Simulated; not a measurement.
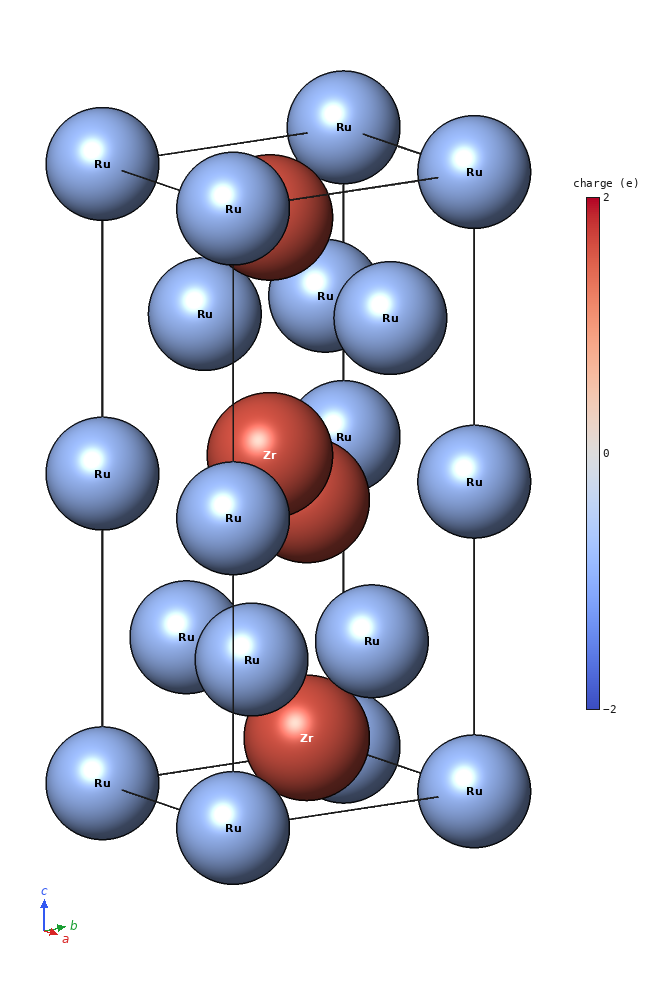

The image is a spheres-only drawing of a crystal, viewed slightly off an axis. Atoms at the boundary of the simulation cell (the box) are drawn once for each face, edge or corner they touch. The atoms of this ZrRu2 cell are coloured by their Bader charge.

The calculation used DFT, PAW plane waves, r2SCAN, with cutoff 500 eV, the zone sampled with 8×8×4 points, Fermi-Dirac smearing of 0.1 eV, no spin polarisation.

Question: Who donates electrons here and who accepts them?

Answer: Most positive: Zr; most negative: Ru. Charges: about Zr +1.6 e; Ru -0.8 e.

What is drawn is a structure as deposited in the Crystallography Open Database, scaled to 103.7 % of the listed volume; it hasn't been relaxed. The program was used for an electronic-structure calculation on it.

At this level of theory the cell isn't at rest (stretched, at -6 GPa and force components up to 0.8 eV/Å), so its distances can differ from those at equilibrium, the more so the softer the solid.

Time and hardware: the run behind this (12 atoms in its input) needed 2.8 min (wall time) on one thread (processor not recorded). The program was a development build.
